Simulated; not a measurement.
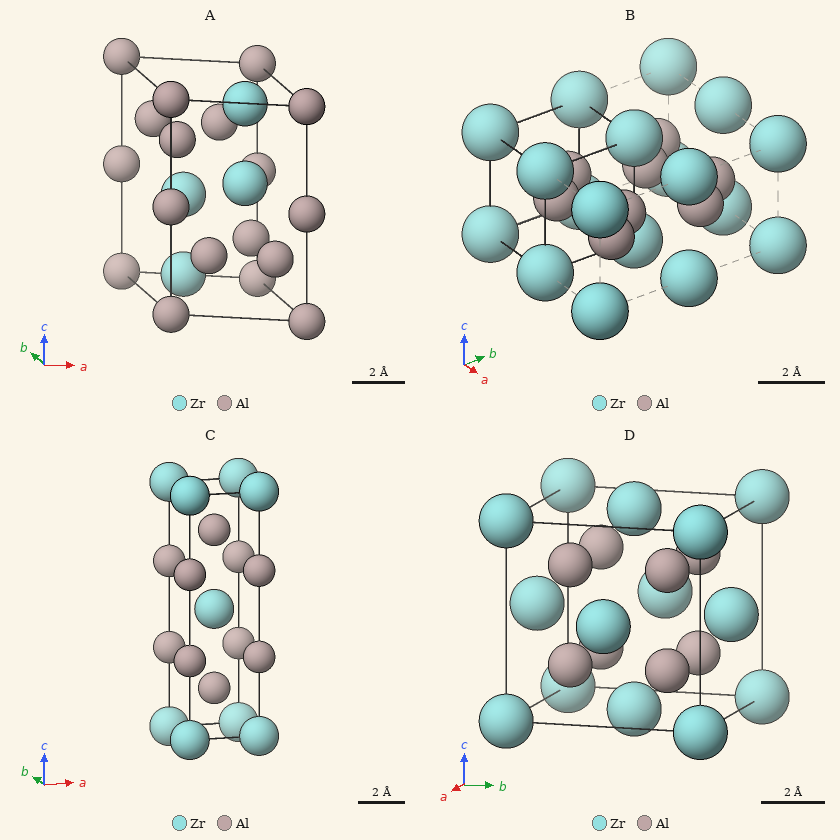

Four structures of ZrAl$_{2}$, each relaxed to rest (conventional cells in solid outline, small ones repeated, each panel with its own scale). Method: DFT PBE, scalar-relativistic, plane waves, PAW, without spin polarisation.

**Name the structure in each panel.**

A: 12 atoms a cell on a primitive hexagonal lattice, P6_3/mmc; B: AlB₂ type, P6/mmm; C: 6 atoms a cell on a body-centred tetragonal lattice, I4/mmm; D: fluorite (CaF₂ type), Fm-3m.

**Rank them by energy, lowest first.**

A, then B (+96 meV/atom), C (+243 meV/atom) and D (+793 meV/atom), energies at zero smearing.

**Collect the results in a table.**

| panel | structure | E − E(lowest) (meV/atom) | volume (Å³/atom) | gap (eV) |
| --- | --- | --- | --- | --- |
| A | P6_3/mmc | 0 | 17.7 | metal |
| B | P6/mmm | 96 | 18.1 | metal |
| C | I4/mmm | 243 | 18.3 | metal |
| D | Fm-3m | 793 | 22.7 | metal |

Some of these may be structure types tried for this composition rather than known phases, and the most stable form need not be among them. Gaps are taken on the k-mesh, the band path or extra points of each run.

Time and hardware: 4 timed runs behind this (PBE cell relaxation; inputs of 3 to 12 atoms) took 9.1 s to 2.4 min of wall time each, on one thread of Intel Xeon 6975P-C (Granite Rapids), where recorded. Some hosts were shared, and the program was a development build.
